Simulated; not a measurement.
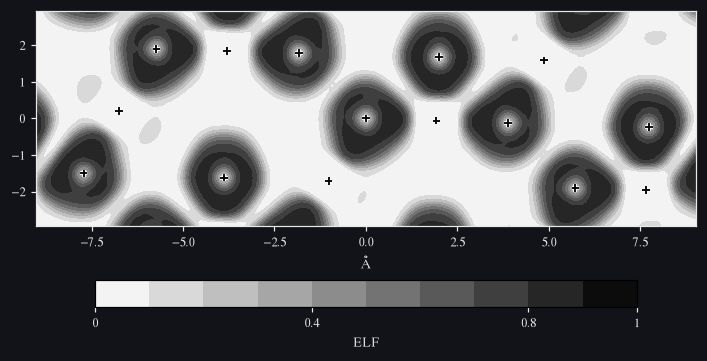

The electron localisation function on a plane through atoms (crosses mark nuclei in the plane).

All numbers below come from an electronic-structure code, DFT r2SCAN, scalar-relativistic, plane waves, PAW.

Candidates:
A. SiO₂, a = 9.84 Å, b = 8.55 Å, c = 5.10 Å, α = 90.00°, β = 90.00°, γ = 90.00°. Space group Ima2; a cell that goes back to a database of computed crystals (as listed there, or changed since), not necessarily the ambient phase.
B. Al₂O₃, a = 3.00 Å, b = 3.00 Å, c = 17.35 Å, α = 89.01°, β = 88.02°, γ = 60.00°. Space group P1; a cell that goes back to a database of computed crystals (as listed there, or changed since), not necessarily the ambient phase; not relaxed (largest force 1.7 eV/Å).

Which candidate gave the map?

Candidate B: Al₂O₃ on the (11̄0) plane of the conventional cell, which holds Al and O. Al–O (1.73 Å): the ELF peaks at about 0.85 in the valence shell of O, 0.7 Å from its nucleus, and is about 0.80 at the midpoint. Al–O (1.93 Å): the ELF peaks at about 0.90 in the valence shell of O, 0.7 Å from its nucleus, and is about 0.80 at the midpoint.

Wall time of the runs: r2SCAN single point (15 atoms), 52 s on 2 threads of Intel Xeon Platinum 8259CL (Skylake/Cascade Lake); r2SCAN cell relaxation (12 atoms), 5.6 min on 2 threads of Arm Neoverse V2. This isn't a like-for-like benchmark. The hosts were shared, so the times are rough. The program was a development build.
